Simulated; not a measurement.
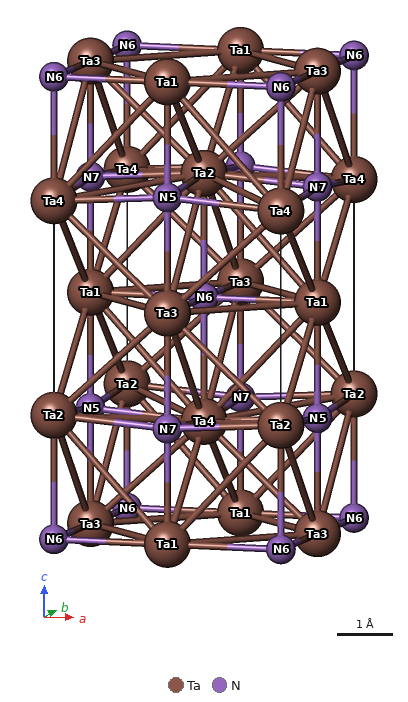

The structure as given in the input (ball-and-stick view of the cell 2 times as large as that of the calculation, set on its symmetry axes, seen slightly off an axis; atoms are numbered from 1 in the order of the input). An atom can appear more than once, as a periodic image. Near neighbours in the periodic cell (some may lie outside the picture): Ta has 4 N at 2.14 to 2.19 Å and 12 Ta at 2.96 to 3.18 Å; Ta has 5 N at 2.20 to 2.30 Å and 12 Ta at 2.96 to 3.18 Å; N has 6 Ta at 2.14 to 2.30 Å.

Run report: Ta$_{4}$N$_{3}$, band-structure calculation

- system: Ta$_{4}$N$_{3}$ (I4/mmm, 7 atoms in the cell)
- method: DFT r2SCAN, scalar-relativistic, plane waves, PAW, no spin polarisation

The structure derives from a Materials Project entry. Figures and captions count atoms from 1; the log counts them from 0 in places.

### Input
```yaml
crystal:
  lattice:
    - [-2.1900881929, 2.1900881929, 4.289941994]
    - [2.1900881929, -2.1900881929, 4.289941994]
    - [2.1900881929, 2.1900881929, -4.289941994]
  atoms:
    - { symbol: Ta, position: [0.0, 0.5, 0.5] }
    - { symbol: Ta, position: [0.2681744166, 0.2681744166, 0.0] }
    - { symbol: Ta, position: [0.5, 0.0, 0.5] }
    - { symbol: Ta, position: [0.7318255834, 0.7318255834, 0.0] }
    - { symbol: "N", position: [0.75, 0.25, 0.5] }
    - { symbol: "N", position: [0.0, 0.0, 0.0] }
    - { symbol: "N", position: [0.25, 0.75, 0.5] }
basis:
  ecutwfc: 500
kpoints:
  mp_grid: { grid: [12, 12, 12] }
  band_path:
    path:
      - [[0.0, 0.0, 0.0], [0.0, 0.0, 0.5], [0.25, 0.25, 0.25], [0.0, 0.5, 0.0], [0.0, 0.0, 0.0], [0.5, 0.5, -0.5], [0.31515689, 0.68484311, -0.31515689]]
      - [[-0.31515689, 0.31515689, 0.31515689], [0.0, 0.0, 0.0]]
      - [[0.0, 0.0, 0.5], [-0.13031379, 0.13031379, 0.5]]
      - [[0.5, 0.5, -0.13031379], [0.5, 0.5, -0.5]]
    npoints: 14
hamiltonian:
  xc: r2scan
scf:
  occupations: { method: gaussian, width: 0.1 }
  n_extra_bands: 17
output:
  forces: true
  stress: true
  eigenvalues: true
  populations: true
  dos: { projected: true, de: 0.02, nscf_kmesh: { grid: [18, 18, 18] } }
  bader: true
  write_density: true
  write_potential: true
  elf: true
  volumetric_format: npy
```

Hardware: 2 threads of Oxide Virtual Turin-like (Zen 5), 32 GiB of memory available, shared host.

Run as:
```bash
dft run input.yaml --threads 2 --pin off --max-ram 5120MiB --backend cpu --events-out ev --progress --plain --runs-dir out
```

### Log
```
scf.n_extra_bands = 17 over 34 filled bands (N_el = 67.0): the run solves 51 bands
Engine: dft, x86_64-unknown-linux-gnu
Pseudopotentials: kind: paw
Pseudopotential: Ta, paw, valence charge 13, recommended cutoff 500 eV (meta_gga), Ta.paw
Pseudopotential: N, paw, valence charge 5, recommended cutoff 500 eV (meta_gga), N.paw
Functional definition: r2SCAN
  parameter k0 = 0.174
  parameter k1 = 0.065
  parameter a1 = 4.9479
  exchange = r2scan_x(k0 = k0, k1 = k1, a1 = a1)
  correlation = r2scan_c
Crystal: 7 atoms, lattice volume = 82.307 Å³
Basis set: ecut = 500 eV, 2103 PW (Γ), exchange–correlation on 160×160×160 points (64 copies of the dense FFT grid, shifted against one another)
Bands: 51, of which v1, the nominal top of the filled ones, is band 34 counted from 1 (33 counted from 0)
Symmetry: 16 space group operations
Space group: I4/mmm (ITA 139), of the structure as read, at distance tolerance 4.3e-5 Å
k-points: 163 of 1728
Non-local potential: Ta, projectors of the file, l = 0: 3, l = 1: 2, l = 2: 2, l = 3: 1
Non-local potential: N, projectors of the file, l = 0: 2, l = 1: 2, l = 2: 1
PAW form: soft (Blöchl's): semilocal exchange-correlation on the pseudo side does not see the compensation charge
PAW frozen core: Ta, regenerated for the run's functional (the file was generated under x = pbe(κ = 0.804, μ = 0.2195149727645171), c = pbe(β = 0.06672455060314922))
PAW frozen core: N, regenerated for the run's functional (the file was generated under x = pbe(κ = 0.804, μ = 0.2195149727645171), c = pbe(β = 0.06672455060314922))
PAW one-centre angular grid: Ta, 590 points (default); XC on 160 Gauss nodes
PAW one-centre angular grid: N, 302 points (default); XC on 160 Gauss nodes
Initial density: superposition of atomic densities (neutral atoms: chi_scale 0, normalization atom), corrected by the library's trained network
Initial wavefunctions: pseudopotential atomic-orbital guess
Functional: x = r2scan, c = r2scan; τ floored in thin density (d = 2e-4 eV/Å³)
SCF iter   1: F=—  HF=-40938.945451 eV  |F-HF|=—  |Δ(HF+E_count)|=         —  Δρ=1.31e-2  dr2=1.59e-1  dr2_τ=4.12e-1  ethr=1.77e-3  ⟨swp⟩=5.6  Hψ=33886  notcnv=0  defer=207
preconditioner: auto → Kerker (q_TF=auto, 2.636 Å⁻¹)  [metal: Δε(μ)=0.031 eV  Ē_g=11.594 eV  σ=0.100 eV  W_gap=0.17  n_scr=30 (ndim 8)  ℏωp=24.2 eV  f_vac=0.000  D(μ)=1.89/eV (n_scr^D=14)]
SCF iter   2: F=—  HF=-40939.158684 eV  |F-HF|=—  |Δ(HF+E_count)|=   2.13e-1  Δρ=8.93e-3  dr2=5.91e-2  dr2_τ=3.46e-3  ethr=2.37e-4  ⟨swp⟩=2.0  Hψ=13535  notcnv=0  defer=1751
SCF iter   3: F=—  HF=-40939.165326 eV  |F-HF|=—  |Δ(HF+E_count)|=   6.64e-3  Δρ=3.63e-3  dr2=1.49e-2  dr2_τ=2.76e-3  ethr=8.82e-5  ⟨swp⟩=2.0  Hψ=9417  notcnv=0  defer=1751
SCF iter   4: F=—  HF=-40939.164770 eV  |F-HF|=—  |Δ(HF+E_count)|=   5.56e-4  Δρ=9.58e-4  dr2=1.25e-3  dr2_τ=1.64e-4  ethr=2.22e-5  ⟨swp⟩=2.0  Hψ=8949  notcnv=0  defer=1751
SCF iter   5: F=—  HF=-40939.164767 eV  |F-HF|=—  |Δ(HF+E_count)|=   2.54e-6  Δρ=3.50e-4  dr2=1.10e-4  dr2_τ=5.38e-6  ethr=1.86e-6  ⟨swp⟩=2.0  Hψ=8825  notcnv=0  defer=1751
SCF iter   6: F=—  HF=-40939.164781 eV  |F-HF|=—  |Δ(HF+E_count)|=   1.35e-5  Δρ=9.32e-5  dr2=6.31e-6  dr2_τ=7.11e-7  ethr=1.65e-7  ⟨swp⟩=2.1  Hψ=10443  notcnv=0  defer=1751
SCF iter   7: F=—  HF=-40939.164778 eV  |F-HF|=—  |Δ(HF+E_count)|=   2.64e-6  Δρ=1.73e-5  dr2=2.07e-7  dr2_τ=1.55e-8  ethr=9.41e-9  ⟨swp⟩=2.0  Hψ=9927  notcnv=0  defer=1751
SCF iter   8: F=-40939.164778 eV  HF=-40939.164778 eV  |F-HF|=2.67e-9  |Δ(HF+E_count)|=   1.18e-7  Δρ=4.29e-6  dr2=1.58e-8  dr2_τ=1.38e-9  ethr=1.49e-10  ⟨swp⟩=15.0  Hψ=59978  notcnv=0
SCF 1 converged in 8 iterations: F = -40939.164778 eV  dr2 = 1.58e-8
  greatest PAW one-centre occupation: 0.998 electrons in one spin orbital (limit 2), on the Ta atom at site 3 (counted from 0), in its partial waves of l = 0
NSCF: frozen V_eff on 130 k-points
NSCF: frozen V_eff on 480 k-points
SCF converged after 8 iterations
Free energy (F): -40939.164778 eV
Harris-Foulkes:  -40939.164778 eV  (|F-HF|=2.67e-9)
Internal energy: -40939.155283 eV  (E = F + TS)
E sigma→0 (E₀):  -40939.160031 eV
Entropy (-TS):   -0.009495 eV (-1.356 meV/atom)
Fermi energy:    20.547412 eV
--- Per-component energies (eV) ---
  E_band       = -314.589684
  E_kinetic    = 1874.517374
  E_local      = -2372.373866  (includes V_loc(G=0)·N_el)
  E_nonlocal   = 193.600274
  E_hartree    = 810.941272
  E_xc         = -1002.171130
  E_vxc        = -1148.612897  (∫ρ·V_xc dr)
  E_paw        = -34079.883402  (= ΣΔE_a)
  E_vpaw       = -542.649844  (= ΣTr[D̂ρ^β])
  E_aug_tail   = 0.000355  (compensation charges beyond the density's cutoff)
  E_vtau       = 59.046672  (kinetic-family band-sum trace: ∫τ·v_τ [+ j·A + Jᵃ·Aᵃ] dr)
  E_ewald      = -6360.672346
  E_core_change = -3.113815  (= ΣΔE_core)
  E_smearing   = -0.009495  (= −TS)
  E_closure    = 0.000000  (closes the sum)
  Σ components = -40939.164778   (vs F -40939.164778, Δ=0.00e0)
--- Forces (eV/Å), atoms counted from 1 ---
  atom   1  Ta     0.00000000     0.00000000     0.00000000
  atom   2  Ta     0.00000000     0.00000000    -0.00048506
  atom   3  Ta    -0.00000000     0.00000000    -0.00000000
  atom   4  Ta     0.00000000     0.00000000     0.00048506
  atom   5  N      0.00000000    -0.00000000     0.00000000
  atom   6  N      0.00000000     0.00000000     0.00000000
  atom   7  N      0.00000000     0.00000000     0.00000000
  max |Σ_I F_I| component: 8.67e-19 eV/Å
--- Stress (GPa, compression-positive) ---
       -0.009918      -0.000000       0.000000
       -0.000000      -0.009918       0.000000
        0.000000       0.000000       0.009729
  P = ⅓ Tr σ = -0.0034 GPa (-0.034 kbar)
--- Band table (eV; the first three rows and the last of 163) ---
  k-point 0: bands = ["-50.2231", "-50.1777", "-49.7273", "-49.6916", "-16.4224", "-16.4224", "-16.3467", "-16.1045", "-16.1045", "-15.9477", "-15.9273", "-15.9273", "-15.8302", "-15.5185", "-15.1990", "-15.1990", "1.3304", "2.7354", "2.9643", "13.0773", "13.7815", "13.8291", "13.8291", "14.9926", "14.9926", "15.0659", "15.7843", "16.2160", "16.5494", "16.5494", "19.2731", "19.2731", "19.7908", "19.8461", "19.8461", "21.6342", "21.6342", "21.6676", "22.1405", "24.0004", "24.0621", "24.5036", "24.7108", "25.3397", "25.5584", "25.5584", "25.5933", "25.9837", "26.7426", "27.3613", "29.3472"]
  k-point 1: bands = ["-50.2214", "-50.1790", "-49.7263", "-49.6929", "-16.4520", "-16.4057", "-16.3200", "-16.1389", "-16.0971", "-16.0221", "-15.9043", "-15.8690", "-15.8089", "-15.5296", "-15.2210", "-15.1945", "1.4350", "2.8133", "3.0300", "12.9182", "13.3959", "13.7908", "13.8987", "14.6674", "14.8888", "15.1026", "15.7628", "16.1767", "16.1864", "16.6930", "19.2089", "19.3586", "19.5169", "19.7735", "20.3444", "21.6402", "21.6834", "22.1063", "22.3493", "23.7312", "24.4112", "24.4417", "24.9180", "25.3009", "25.3908", "25.5571", "25.6641", "26.1013", "27.1851", "27.2291", "29.3467"]
  k-point 2: bands = ["-50.2168", "-50.1826", "-49.7235", "-49.6967", "-16.5240", "-16.3581", "-16.2460", "-16.2254", "-16.1136", "-16.0772", "-15.8418", "-15.8361", "-15.7596", "-15.5622", "-15.2716", "-15.1806", "1.7298", "3.0301", "3.2139", "12.5214", "12.6863", "13.6740", "13.8509", "14.0043", "14.5631", "14.7292", "15.4109", "15.8327", "15.9630", "17.3488", "19.0636", "19.4837", "19.6093", "19.6499", "21.0857", "21.7230", "21.8535", "22.7757", "22.9334", "23.2427", "24.1543", "24.7263", "25.0134", "25.4826", "25.4956", "25.9352", "26.0213", "26.2560", "27.2073", "28.3284", "29.3310"]
  k-point 162: bands = ["-50.2175", "-50.1790", "-49.7318", "-49.6918", "-16.5214", "-16.5214", "-16.0571", "-16.0571", "-16.0286", "-15.9961", "-15.8524", "-15.8523", "-15.8523", "-15.7871", "-15.2161", "-15.2161", "2.1435", "2.3642", "2.5670", "12.2513", "14.1920", "14.2758", "14.2758", "15.3056", "15.4788", "15.4788", "16.1520", "16.1806", "16.1806", "16.4756", "16.4756", "17.0340", "17.7103", "21.2048", "21.2048", "22.3833", "23.1583", "23.4199", "23.4199", "23.8883", "23.9395", "24.1040", "24.1327", "24.7018", "25.1446", "25.5739", "25.7130", "25.7130", "26.3386", "28.4523", "28.4523"]
--- Löwdin populations: 7 sites ---
  site symbol       q [e]
     0     Ta     12.4175
     1     Ta     12.2864
     2     Ta     12.4175
     3     Ta     12.2864
     4      N      5.7357
     5      N      5.7719
     6      N      5.7357
  spilling = 0.005210 (of n_electrons = 67.000000)
--- Bader charges: 7 sites ---
  site symbol  charge [e]  shift [e]
     0     Ta      1.3025     0.0003
     1     Ta      1.5299     0.0009
     2     Ta      1.3025     0.0003
     3     Ta      1.5299     0.0009
     4      N     -1.9083     0.0000
     5      N     -1.8482     0.0013
     6      N     -1.9083     0.0000
  estimated error of the sums over rays = 9.9e-4 e
```

### File bader_charges.tsv
```
# site	symbol	x_ang	y_ang	z_ang	partial_charge_e	electrons	volume_ang3	relative_density_drop	shared_charge_e	partial_wave_shift_e
# quadrature_error_electrons = 9.9e-4
0	Ta	2.1901	0.0000	0.0000	1.30246	71.69754	13.38	-	1.30246	0.00026
1	Ta	0.0000	0.0000	2.3009	1.52993	71.47007	12.56	-	1.52993	0.00088
2	Ta	0.0000	2.1901	0.0000	1.30245	71.69755	13.38	-	1.30245	0.00026
3	Ta	0.0000	0.0000	6.2790	1.52993	71.47007	12.56	-	1.52993	0.00088
4	N	0.0000	2.1901	2.1450	-1.90830	8.90830	9.99	-	-1.90830	0.00005
5	N	0.0000	0.0000	0.0000	-1.84816	8.84816	10.45	-	-1.84816	0.00133
6	N	2.1901	0.0000	2.1450	-1.90831	8.90831	9.99	-	-1.90831	0.00005
```

### File populations.tsv
```
# site	symbol	l	j	q
# orbitals = lowdin
# n_electrons = 67.000000
# spilling = 0.005210
0	Ta	0_5S	-	1.954084
0	Ta	0_6S	-	0.614569
0	Ta	1_5P	-	5.986282
0	Ta	2_5D	-	3.862553
1	Ta	0_5S	-	1.954019
1	Ta	0_6S	-	0.551090
1	Ta	1_5P	-	5.985270
1	Ta	2_5D	-	3.795984
2	Ta	0_5S	-	1.954084
2	Ta	0_6S	-	0.614569
2	Ta	1_5P	-	5.986282
2	Ta	2_5D	-	3.862553
3	Ta	0_5S	-	1.954019
3	Ta	0_6S	-	0.551090
3	Ta	1_5P	-	5.985270
3	Ta	2_5D	-	3.795984
4	N	0_2S	-	1.468163
4	N	1_2P	-	4.267499
5	N	0_2S	-	1.505483
5	N	1_2P	-	4.266400
6	N	0_2S	-	1.468163
6	N	1_2P	-	4.267499
```

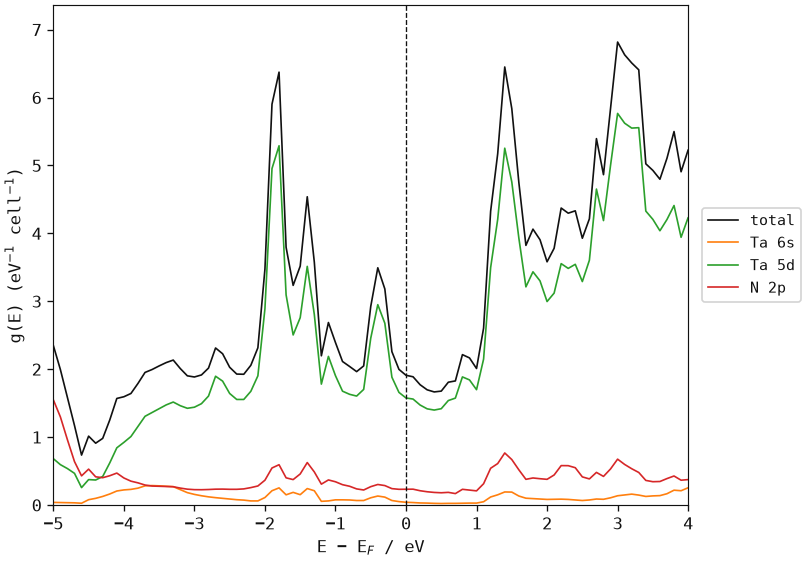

Density of states (projected on Löwdin-orthogonalised atomic shells), with energies from the Fermi level. There are states at the Fermi level: a metal at this level of theory.

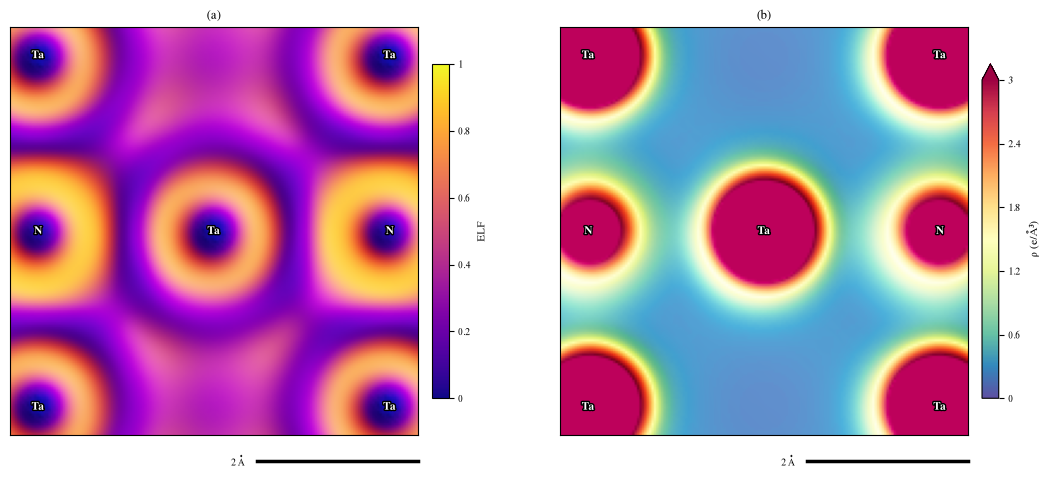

(a) ELF; (b) valence charge density (pseudo) on the (001) plane of the conventional cell. Ta–N (2.19 Å): ρ at the midpoint is about 0.56 e/Å³; the ELF is about 0.20 at the midpoint (a polar contact without a shared pair, in a metal). Ta–Ta (3.10 Å): ρ is about 0.25 e/Å³ halfway; the ELF is about 0.30 at the midpoint; no localised pair between them. Away from the nuclei the density in this plane falls to 0.16 e/Å³ at its lowest. The strong features right at Ta lie inside the PAW spheres (semicore, d or f shells) and say nothing about bonding. The fields are those of the smooth PAW valence density.

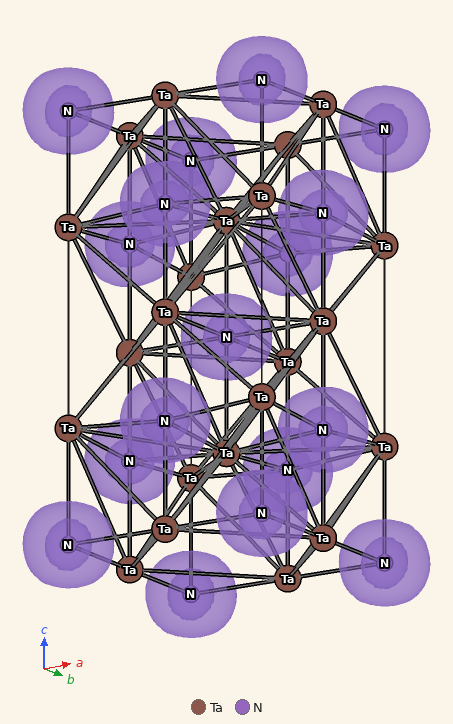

Isosurface of the ELF at 0.7 (purple), seen at an oblique angle. Only the valence region is drawn (cores and ρ < 0.01 e/Å³ removed). Sticks mark near contacts. The outline is the cell set on symmetry axes. Values along some short contacts: Ta–N (2.14 Å): the ELF is about 0.15 at the midpoint; a polar contact without a shared pair, in a metal. Ta–Ta (2.96 Å): the ELF is about 0.40 at the midpoint (no localised pair between them).

### Summary

- outcome: converged
- space group (tolerance 0.01 Å): I4/mmm (139)
- electrons treated: 67
- free energy: −40939.1648 eV
- Fermi energy: 20.547 eV
- gap on the k-point mesh: none (metallic)
- pressure: 0.00 GPa
- largest force (length of the vector): under 0.001 eV/Å
- wall time: 2.4 min (CPU time 4.7 min)
- peak memory: 1.7 GiB

Spin–orbit coupling is left out, which matters for Ta. The cell holds an odd number of electrons but the run has no spin polarisation.
